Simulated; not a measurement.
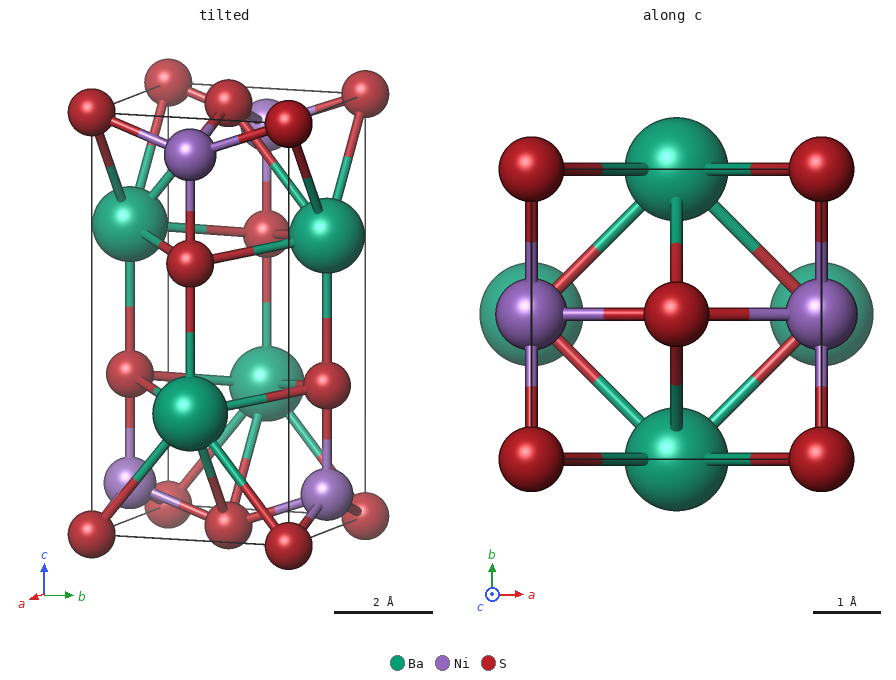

The figure gives a ball-and-stick picture of the atoms, viewed slightly off an axis and along the c axis. One conventional unit cell is framed, with atoms on its boundary repeated. Cell: a = 4.34 Å, b = 4.34 Å, c = 8.76 Å, α = 90.00°, β = 90.00°, γ = 90.00°.

The model was built from a structure as deposited in the Crystallography Open Database. Earlier steps of the study may have refined or changed the cell and positions. An electronic-structure calculation with the program was run on it.

Q: What structure is drawn here?

A: It has the composition BaNiS2. Space group P4/nmm (No. 129), lattice primitive tetragonal. Cell content 2 Ba, 2 Ni, 4 S; Z = 2. Ni is linked to five S at about 2.3 Å. S takes two kinds of site: 2a with four Ba and four Ni (about 3.4 Å to Ba, 2.3 Å to Ni); 2c with five Ba and one Ni in a distorted octahedral arrangement (about 3.1 Å to Ba, 2.3 Å to Ni). With all bonds counted the structure is a three-dimensional framework. Leaving out the bonds to Ba, what remains is NiS2 layers parallel to (001).

Run with DFT PBEsol, scalar-relativistic, plane waves, PAW and these settings: cutoff 420 eV, an 8×8×4 sampling of the Brillouin zone, Gaussian smearing of 0.1 eV, no spin polarisation (a spin-restricted run, not always the ground state).

Q: Is the electronic structure metallic or gapped?

A: No gap: in this calculation bands cross the Fermi level.

Q: How charged are the atoms, by the Bader scheme?

A: Ba +1.38 e; Ni +0.42 e; S -1.14 to -0.66 e.

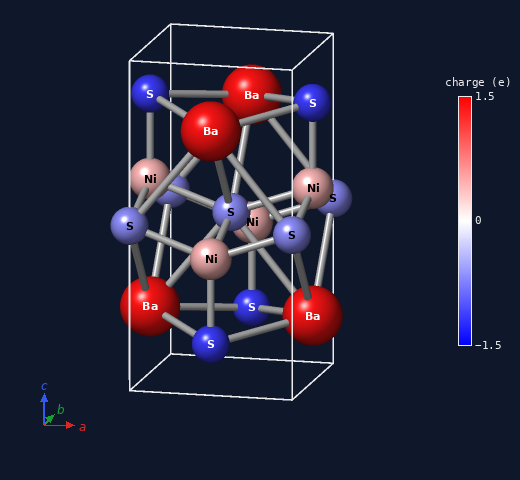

The atoms coloured by those charges. The run's cell of 8 atoms is drawn, so axes and origin can differ from the first picture.

Q: Are forces and stress small enough to call this relaxed?

A: Yes. All forces vanish to within 0.01 eV/Å. The pressure is 0.0 GPa, close to zero.

A run of the PBEsol single point behind this (8 atoms in its input) took 2.2 min of wall time on 2 threads of AMD EPYC 7R43 (Zen 3), with a peak memory of 1 GiB. The command was `dft run input.yaml --threads 2 --pin off --max-ram 5120MiB --backend cpu --events-out ev --progress --plain --runs-dir out`. The host was shared with other jobs. The program was a development build.
